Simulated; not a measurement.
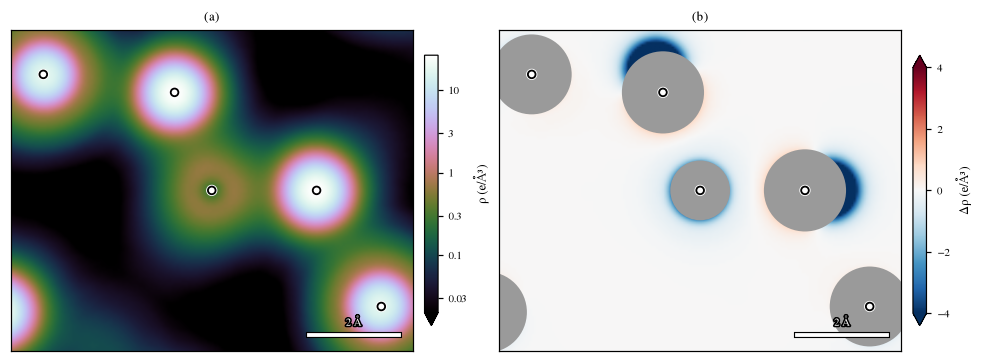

A point defect in CdTe, in a 48-site supercell (relaxed): (a) valence pseudo-density and (b) its difference from the perfect crystal, on a plane through the defect site (centre) and two of its neighbours; periodic copies of the defect may show near the edges. Circles mark nuclei; grey discs cover the cores in (b).

Host space group P6_3mc; k mesh 1×1×1 (Γ alone, too coarse to place levels well against the band edges), Gaussian smearing of 0.05 eV; spin-polarised. The host cell comes from a database of computed structures, not from a measurement. The defect started at one place with small seeded moments; other sites and spin states weren't tried.

All numbers below come from DFT PBE, scalar-relativistic, plane waves, PAW.

Question: Which defect is it: a tellurium vacancy, B on a tellurium site or interstitial Li?

Answer: B on a tellurium site: the site holds an atom whose density differs from that of its host twins. Counted by group (filled d shells left out), the cell holds 3 valence electrons fewer than the perfect one, and a moment of 3.0 μB.

Run times: 100 s (neutral defect) and 20 s (perfect supercell), on 8 threads of Arm Neoverse V1, with other jobs on the host.
